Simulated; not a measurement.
## Electronic structure of In₂O₃ in real space

```
In O
1.0
     2.40586    4.57137    0.00000
     2.63928    1.38902    4.50541
     5.51199   -0.40430    0.00000
In O
4 6
Direct
  0.64255 0.07236 0.64255
  0.85745 0.42764 0.85745
  0.35745 0.92764 0.35745
  0.14255 0.57236 0.14255
  0.75000 0.75000 0.04584
  0.04584 0.75000 0.45416
  0.45416 0.75000 0.75000
  0.25000 0.25000 0.95416
  0.95416 0.25000 0.54584
  0.54584 0.25000 0.25000
```

Space group P-1; changed on purpose from its base cell (engineering shear strain xy -0.1467, normal strain along z -0.0700); not relaxed (largest force 1.7 eV/Å); computed pressure about 17 GPa in this cell.

The calculation used DFT PBEsol, scalar-relativistic, plane waves, PAW.

In a PAW calculation such maps are meaningful between the atoms, not at the nuclei.

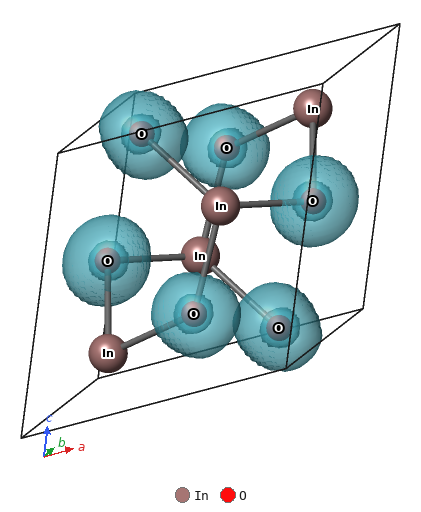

Figure 1. Isosurface of the ELF at 0.7 (cyan), seen slightly off an axis. Core shells and regions of very low density are left out. Sticks mark near contacts.

Describe the localisation domains.

Answer. The ELF exceeds this value in six regions wrapped around O (the valence shell of each), counted in one cell of 10 atoms. Regions shared between cells count once. Along the contacts the grid gives the following. In–O (1.98 Å): the ELF peaks at about 0.80 in the valence shell of O, 0.6 Å from its nucleus, and is about 0.20 at the midpoint: no shared electron pair shows on this line. In–In (2.90 Å): the ELF is about 0.10 at the midpoint: no localised pair shows between them.

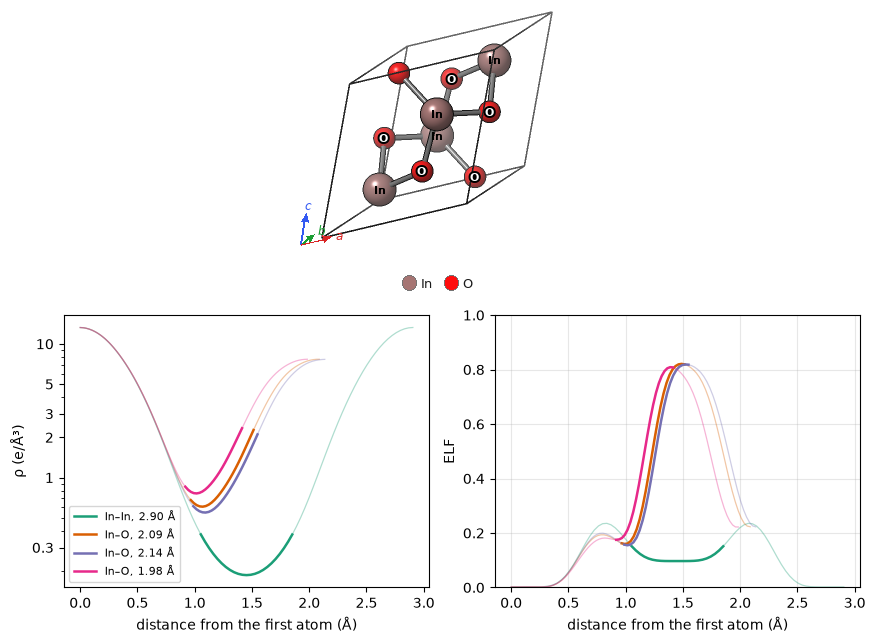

Figure 2. Valence pseudo-density and ELF along straight lines between neighbouring atoms. Thin, pale parts lie inside the atomic spheres. The structure is drawn too.

What can be read from the curves?

Answer. In–In (2.90 Å): the density is about 0.19 e/Å³ at the midpoint; the ELF is about 0.10 at the midpoint: no localised pair shows between them.
In–O (2.09 Å): ρ is about 0.61 e/Å³ halfway; the ELF peaks at about 0.80 in the valence shell of O, 0.6 Å from its nucleus, and is about 0.15 at the midpoint; no shared electron pair shows on this line.
In–O (2.14 Å): the density is about 0.55 e/Å³ at the midpoint; the ELF peaks at about 0.80 in the valence shell of O, 0.6 Å from its nucleus, and is about 0.15 at the midpoint: no shared electron pair shows on this line.
In–O (1.98 Å): the density is about 0.77 e/Å³ at the midpoint; the ELF peaks at about 0.80 in the valence shell of O, 0.6 Å from its nucleus, and is about 0.20 at the midpoint: no shared electron pair shows on this line.

Does the calculation make it a metal, or give it a gap?

Answer. It is gapped, with a Kohn–Sham gap of 1.3 eV on the k-point mesh, an upper bound to the gap of this method.

Run time: the PBEsol single point behind this (10 atoms in its input) needed 21 s (wall time) on 2 threads of Intel Xeon Platinum 8375C (Ice Lake), with a peak memory of 0.96 GiB. Launch command: `dft run input.yaml --threads 2 --pin off --max-ram 4096MiB --backend cpu --events-out ev --progress --plain --runs-dir out`. The host was shared with other jobs. The program was a development build.
